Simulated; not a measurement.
Band-structure calculation, with input and output: WSe2 (part 1 of 2)

The run: band-structure calculation of WSe2 (6 atoms in the cell). Method and program: DFT, PBE, PAW with the program's default frozen-core files, scalar-relativistic, no spin polarisation.

The structure derives from an entry of the Crystallography Open Database. It belongs to a series of runs on one base structure; here: PAW files in place of LAPW. Figures and captions count atoms from 1; the log counts them from 0 in places.

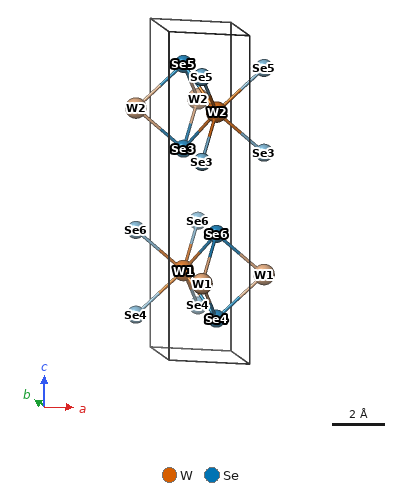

Figure 1. The input geometry (ball-and-stick view of the cell of the calculation, seen slightly off an axis; neighbours outside the cell are drawn fainter; atoms are numbered from 1 in the order of the input).

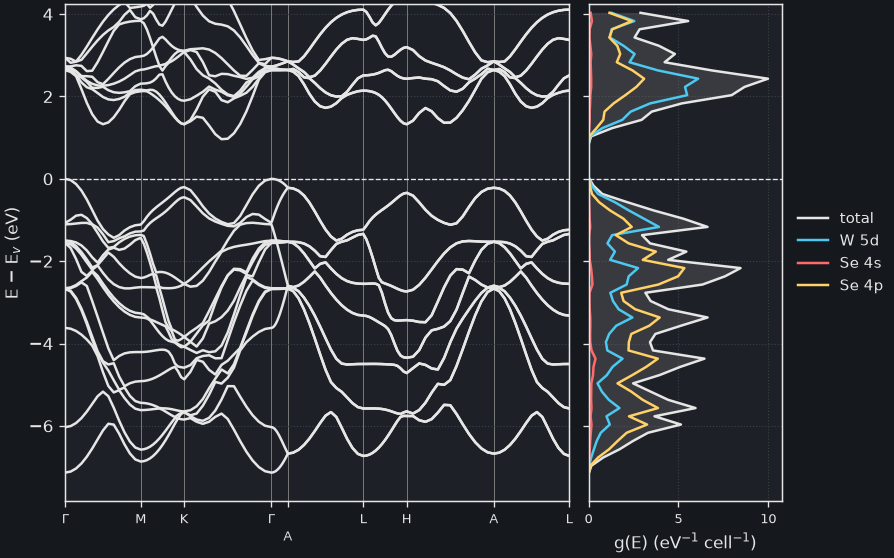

Figure 2. Band structure along Γ–M–K–Γ–A–L–H–A–L and density of states (projected on Löwdin-orthogonalised atomic shells), with energies from the valence-band top. There is a gap of 0.96 eV on this path, indirect, from Γ to between K and Γ.

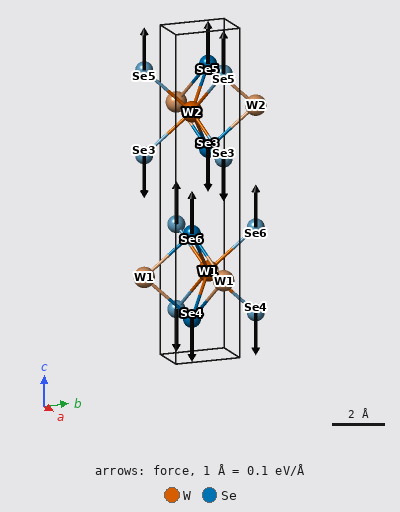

Figure 3. Forces on the atoms as black arrows (ball-and-stick view of the cell of the calculation, seen slightly off an axis; neighbours outside the cell are drawn fainter; atoms are numbered from 1 in the order of the input). The largest act on all 4 Se atoms (0.17 eV/Å). The geometry is not a stationary point of this energy.

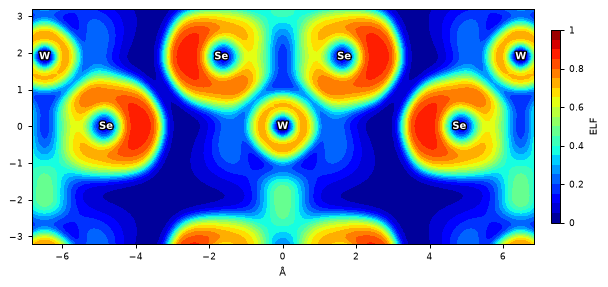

Figure 4. Electron localisation function on the (110) plane of the conventional cell. W–Se (2.53 Å): the ELF is about 0.55 at the midpoint. The strong features right at W lie inside the PAW spheres (semicore, d or f shells) and say nothing about bonding. In a PAW calculation such maps are meaningful between the atoms, not at the nuclei.

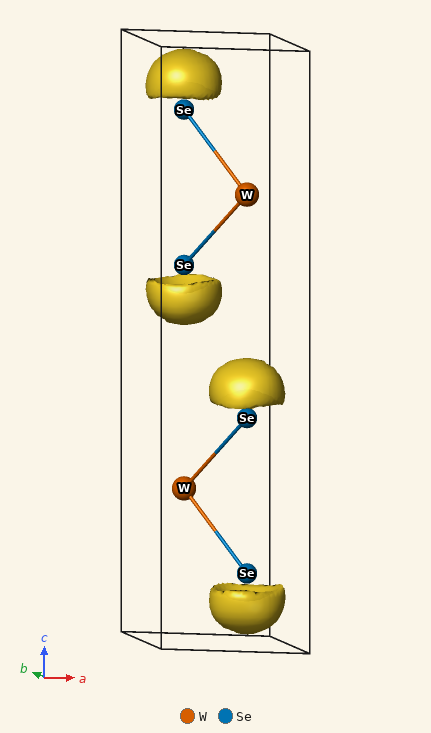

Figure 5. Isosurface of the electron localisation function at 0.8 (yellow), seen slightly off an axis. Only the valence region is drawn (cores and ρ < 0.01 e/Å³ removed). Sticks mark near contacts. The outline is the cell set on symmetry axes. Profiles from the grid: W–Se (2.53 Å): the ELF is about 0.55 at the midpoint.

The input and output of the run follow.

### Input file
```yaml
crystal:
  lattice:
    - [3.2899984505, 0.0, 0.0]
    - [-1.6449992252, 2.8492222365, 0.0]
    - [0.0, 0.0, 12.97]
  atoms:
    - { symbol: W, position: [0.3333333333, 0.6666666667, 0.25] }
    - { symbol: W, position: [0.6666666667, 0.3333333333, 0.75] }
    - { symbol: Se, position: [0.3333333333, 0.6666666667, 0.621] }
    - { symbol: Se, position: [0.6666666667, 0.3333333333, 0.121] }
    - { symbol: Se, position: [0.3333333333, 0.6666666667, 0.879] }
    - { symbol: Se, position: [0.6666666667, 0.3333333333, 0.379] }
kpoints:
  mp_grid: { grid: [11, 11, 3] }
  band_path:
    path:
      - [0.0, 0.0, 0.0]
      - [0.5, 0.0, 0.0]
      - [0.3333333333, 0.3333333333, 0.0]
      - [0.0, 0.0, 0.0]
      - [0.0, 0.0, 0.5]
      - [0.5, 0.0, 0.5]
      - [0.3333333333, 0.3333333333, 0.5]
      - [0.0, 0.0, 0.5]
      - [0.5, 0.0, 0.5]
    npoints: 14
scf:
  occupations: { method: fermi_dirac, width: 0.08 }
hamiltonian:
  xc: pbe
  pseudopotentials: { kind: paw }
output:
  forces: true
  stress: true
  eigenvalues: true
  efg: { contact_densities: true }
  populations: true
  bader: true
  dos: { projected: true, de: 0.2, e_range: [-14, 8] }
  write_density: true
  write_potential: true
  elf: true
  volumetric_format: npy
```

Run as:
```bash
dft run input.yaml --threads 2 --pin off --max-ram 6144MiB --backend cpu --events-out ev --progress --plain --runs-dir out
```

### Log
```
W: output.efg is read without spin–orbit coupling, which moves field gradients at and beside such atoms by some per cent and up to a factor of two; PAW files take it under magnetization.noncollinear and magnetization.spin_orbit
Engine: dft, x86_64-unknown-linux-gnu
Pseudopotentials: kind: paw
Pseudopotential: W, paw, valence charge 14, recommended cutoff 420 eV (normal), W.paw
Pseudopotential: Se, paw, valence charge 16, recommended cutoff 420 eV (normal), Se.paw
Functional definition: PBE
  parameter kappa = 0.804
  parameter beta = 0.06672455060314922
  exchange = pbe_x(kappa = kappa, mu = beta*pi^2/3)
  correlation = pbe_c(beta = beta)
Crystal: 6 atoms, lattice volume = 121.580 Å³
Basis set: ecut = 420 eV, 2419 PW (Γ), exchange–correlation on 48×48×180 points (8 copies of the dense FFT grid, shifted against one another)
Bands: 56, of which v1, the nominal top of the filled ones, is band 46 counted from 1 (45 counted from 0)
Symmetry: 24 space group operations
Space group: P63/mmc (ITA 194), of the structure as read, at distance tolerance 5.0e-5 Å
k-points: 32 of 363
Non-local potential: W, projectors of the file, l = 0: 3, l = 1: 2, l = 2: 2, l = 3: 1
Non-local potential: Se, projectors of the file, l = 0: 2, l = 1: 2, l = 2: 3, l = 3: 1
PAW form: soft (Blöchl's): semilocal exchange-correlation on the pseudo side does not see the compensation charge
PAW one-centre angular grid: W, 590 points (default); XC on 64 Gauss nodes
PAW one-centre angular grid: Se, 590 points (default); XC on 64 Gauss nodes
Initial density: superposition of atomic densities (neutral atoms: chi_scale 0, normalization atom), corrected by the library's trained network
Initial wavefunctions: pseudopotential atomic-orbital guess
Functional: x = pbe(κ = 0.804, μ = 0.2195149727645171), c = pbe(β = 0.06672455060314922)
SCF iter   1: F=—  HF=-42649.196365 eV  |F-HF|=—  |Δ(HF+E_count)|=         —  Δρ=4.32e-3  dr2=5.54e-3  ethr=1.77e-3  ⟨swp⟩=6.1  Hψ=6386  notcnv=0
preconditioner: auto → Resta (q_TF=auto, 2.604 Å⁻¹)  ε∞=6.0  [insulator: Δε(μ)=0.948 eV  Ē_g=8.994 eV  σ=0.080 eV  W_gap=0.99  n_scr=40 (ndim 8)  ℏωp=20.2 eV  f_vac=0.044  D(μ)=0.00/eV (n_scr^D=0)  ε∞_Penn≈6.0]
SCF iter   2: F=—  HF=-42649.205085 eV  |F-HF|=—  |Δ(HF+E_count)|=   8.72e-3  Δρ=2.51e-3  dr2=1.82e-3  ethr=6.02e-6  ⟨swp⟩=2.0  Hψ=2979  notcnv=0
SCF iter   3: F=—  HF=-42649.209398 eV  |F-HF|=—  |Δ(HF+E_count)|=   4.31e-3  Δρ=4.84e-4  dr2=6.64e-4  ethr=1.98e-6  ⟨swp⟩=2.0  Hψ=2331  notcnv=0
SCF iter   4: F=—  HF=-42649.209334 eV  |F-HF|=—  |Δ(HF+E_count)|=   6.44e-5  Δρ=8.81e-5  dr2=5.93e-6  ethr=7.21e-7  ⟨swp⟩=2.8  Hψ=3036  notcnv=0
SCF iter   5: F=—  HF=-42649.209313 eV  |F-HF|=—  |Δ(HF+E_count)|=   2.08e-5  Δρ=3.67e-5  dr2=8.59e-7  ethr=6.44e-9  ⟨swp⟩=2.1  Hψ=2607  notcnv=0
SCF iter   6: F=-42649.209315 eV  HF=-42649.209315 eV  |F-HF|=3.56e-8  |Δ(HF+E_count)|=   2.51e-6  Δρ=5.55e-6  dr2=4.96e-8  ethr=1.09e-10  ⟨swp⟩=10.5  Hψ=12433  notcnv=0
SCF 1 converged in 6 iterations: F = -42649.209315 eV  dr2 = 4.96e-8
  greatest PAW one-centre occupation: 1.000 electrons in one spin orbital (limit 2), on the Se atom at site 4 (counted from 0), in its partial waves of l = 2
NSCF: frozen V_eff on 113 k-points
SCF converged after 6 iterations
Free energy (F): -42649.209315 eV
Harris-Foulkes:  -42649.209315 eV  (|F-HF|=3.56e-8)
Internal energy: -42649.209218 eV  (E = F + TS)
E sigma→0 (E₀):  -42649.209267 eV
Entropy (-TS):   -0.000098 eV (-0.016 meV/atom)
Fermi energy:    13.389970 eV
--- Per-component energies (eV) ---
  E_band       = -1683.247454
  E_kinetic    = 1379.651344
  E_local      = -11426.376992  (includes V_loc(G=0)·N_el)
  E_nonlocal   = -2379.708659
  E_hartree    = 5496.510415
  E_xc         = -953.320334
  E_vxc        = -873.930220  (∫ρ·V_xc dr)
  E_paw        = -24771.114369  (= ΣΔE_a)
  E_vpaw       = 624.108619  (= ΣTr[D̂ρ^β])
  E_aug_tail   = -0.002475  (compensation charges beyond the density's cutoff)
  E_ewald      = -9994.848148
  E_smearing   = -0.000098  (= −TS)
  E_closure    = -0.000000  (closes the sum)
  Σ components = -42649.209315   (vs F -42649.209315, Δ=0.00e0)
--- Forces (eV/Å), atoms counted from 1 ---
  atom   1  W     -0.00000000    -0.00000000    -0.00000000
  atom   2  W      0.00000000     0.00000000     0.00000000
  atom   3  Se    -0.00000000    -0.00000000    -0.16946911
  atom   4  Se     0.00000000     0.00000000    -0.16946911
  atom   5  Se    -0.00000000    -0.00000000     0.16946911
  atom   6  Se     0.00000000     0.00000000     0.16946911
  max |Σ_I F_I| component: 2.78e-17 eV/Å
--- Stress (GPa, compression-positive) ---
        3.380912       0.000000      -0.000000
        0.000000       3.380912      -0.000000
       -0.000000      -0.000000       4.364721
  P = ⅓ Tr σ = 3.7088 GPa (37.088 kbar)
--- PAW observables at the nuclei: V_zz in 10²¹ V/m², potentials from the cell's mean, atoms counted from 1 ---
  atom   1  W  V_zz =   -17.023730   η = 0.0000   by run symmetry: allowed
            electrostatic potential = -14807.080994 V   contact ρ = 8821969.405325 e/Å³
  atom   2  W  V_zz =   -17.023730   η = 0.0000   by run symmetry: allowed
            electrostatic potential = -14807.080994 V   contact ρ = 8821969.405325 e/Å³
  atom   3  Se V_zz =    -7.652977   η = 0.0000   by run symmetry: allowed
            electrostatic potential = -4715.720323 V   contact ρ = 262886.549895 e/Å³
  atom   4  Se V_zz =    -7.652977   η = 0.0000   by run symmetry: allowed
            electrostatic potential = -4715.720323 V   contact ρ = 262886.549895 e/Å³
  atom   5  Se V_zz =    -7.652977   η = 0.0000   by run symmetry: allowed
            electrostatic potential = -4715.720323 V   contact ρ = 262886.549895 e/Å³
  atom   6  Se V_zz =    -7.652977   η = 0.0000   by run symmetry: allowed
            electrostatic potential = -4715.720323 V   contact ρ = 262886.549895 e/Å³
--- Band table (eV; the first three rows and the last of 32) ---
  k-point 0: bands = ["-61.2934", "-61.2934", "-34.8937", "-34.8937", "-34.8936", "-34.8936", "-34.8931", "-34.8931", "-34.8930", "-34.8930", "-34.8646", "-34.8646", "-34.8643", "-34.8643", "-34.8634", "-34.8634", "-34.8631", "-34.8631", "-34.8526", "-34.8523", "-34.8504", "-34.8501", "-25.5818", "-25.5818", "-25.4516", "-25.4516", "-25.4516", "-25.4516", "-2.3271", "-2.0763", "-1.1501", "-0.7303", "5.8227", "6.9270", "9.3368", "10.2828", "10.2828", "10.3001", "10.3001", "11.4018", "11.4018", "11.4570", "11.4570", "11.8529", "11.8902", "12.9575", "15.5965", "15.5965", "15.6470", "15.6470", "15.6875", "15.6875", "15.8967", "15.8967", "17.4534", "18.1216"]
  k-point 1: bands = ["-61.2934", "-61.2934", "-34.8937", "-34.8937", "-34.8936", "-34.8936", "-34.8931", "-34.8931", "-34.8931", "-34.8931", "-34.8645", "-34.8645", "-34.8644", "-34.8644", "-34.8633", "-34.8633", "-34.8632", "-34.8632", "-34.8525", "-34.8524", "-34.8503", "-34.8502", "-25.5818", "-25.5818", "-25.4517", "-25.4517", "-25.4517", "-25.4517", "-2.2766", "-2.1548", "-1.0313", "-0.8250", "6.0398", "6.5670", "9.8675", "10.2870", "10.2870", "10.2957", "10.2957", "10.8933", "11.4156", "11.4156", "11.4432", "11.4432", "12.5409", "12.8674", "15.5977", "15.5977", "15.6123", "15.6123", "15.7614", "15.7614", "15.8554", "15.8554", "17.6417", "17.9761"]
```

Timing: the run behind this (6 atoms in its input) took 26 s of wall time on 2 threads of Intel Xeon 6975P-C (Granite Rapids), with a peak memory of 0.73 GiB. The host was shared, so the time is rough. The program was a development build.
